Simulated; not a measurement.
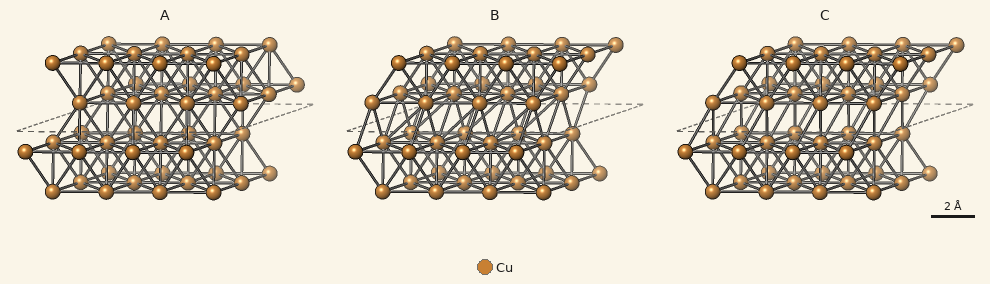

Frames of a one-coordinate scan of a crystal of Cu (Fm-3m). The picture is a ball-and-stick view of the layers on both sides of the dashed plane, seen from the side, nearly along that plane.

Theory: DFT PBEsol, scalar-relativistic, plane waves, PAW. Set-up: plane-wave cutoff 420 eV; k-point mesh 27 × 27 × 5; occupations gaussian; smearing width 0.15 eV; no spin polarisation. Energies (free energies at the smearing named) are counted from the relaxed crystal.

Question: What is being scanned?

Answer: The crystal above a cut along the (1 1 1) plane of the conventional cell (between a plane of Cu below and one of Cu above, 2.06 Å apart) is slid rigidly by fractions of an in-plane lattice vector 2.52 Å long (a generalised stacking fault). In the frames the slip is 0.00 (A), 0.30 (B), 0.50 (C). One cut stands in each cell, which starts 12.3 Å high; nothing is relaxed, and the dashed outline marks the cut. Their energies are 0 mJ/m², 559 mJ/m², 879 mJ/m².

Timing: 6 of the runs behind this (PBEsol single point; inputs of 6 atoms) took 46 s to 3.3 min of wall time each (median 3.1 min), on 2 threads of Arm Neoverse V2. The hosts were shared, and the program was a development build.
